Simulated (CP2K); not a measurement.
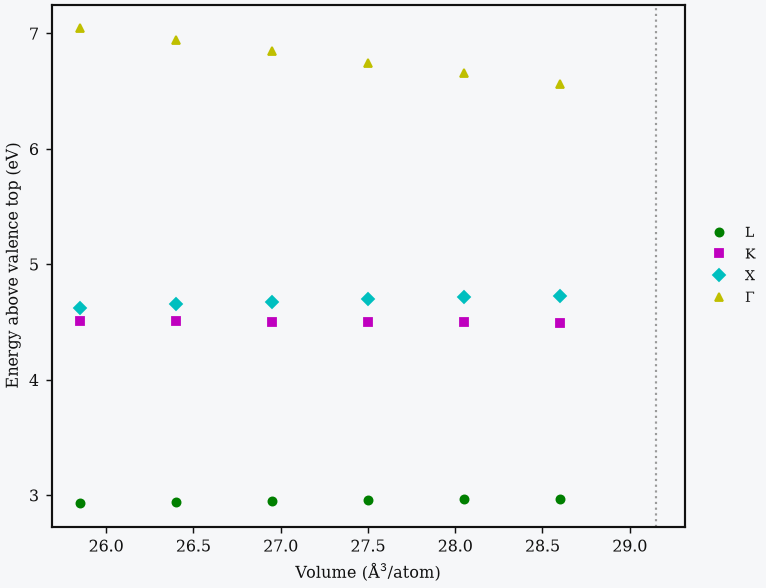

Lowest conduction level at each named k point, counted from the valence-band top at L. One run is left out (dotted line).

System: rocksalt RbH, space group Fm-3m (No. 225), 2 atoms in the primitive cell. The cell is scaled uniformly. Computed with CP2K 2026.2: PBE, POTENTIAL_UZH Rb GTH-PBE-q9, H GTH-PBE-q1; TZVP-MOLOPT-PBE-GTH basis, no spin polarisation, no spin-orbit coupling, 8×8×8 k mesh, Fermi-Dirac smearing of 0.05 eV.

```
       volume  L (eV)  K (eV)  X (eV)  Γ (eV)
25.85 Å³/atom    2.93    4.50    4.63    7.04
26.40 Å³/atom    2.94    4.51    4.65    6.94
26.95 Å³/atom    2.95    4.50    4.68    6.84
27.50 Å³/atom    2.96    4.50    4.70    6.75
28.05 Å³/atom    2.97    4.50    4.71    6.65
28.60 Å³/atom    2.97    4.49    4.73    6.56
```

**Estimate the values at 29.15 Å³/atom.**

Fits through the other points against the logarithm of the volume give 2.98 eV at L, 4.49 eV at K, 4.75 eV at X and 6.47 eV at Γ (straight lines). The run itself gives 2.97, 4.48, 4.74 and 6.47 eV, within 0.01 eV of the estimates.

The basis of atomic orbitals isn't converged, which shifts gaps and empty levels. LDA, GGA and most meta-GGA functionals understate gaps.

Run times: 7 timed runs behind this (PBE single point; inputs of 2 atoms) needed 58 s to 1.7 min of wall time each (median 63 s), on one thread of Arm Neoverse N1. Launch command of the longest: `OMP_NUM_THREADS=1 cp2k.psmp -i rbh_scf.inp -o rbh_scf.out`. The hosts were shared with other jobs, which can slow a run.
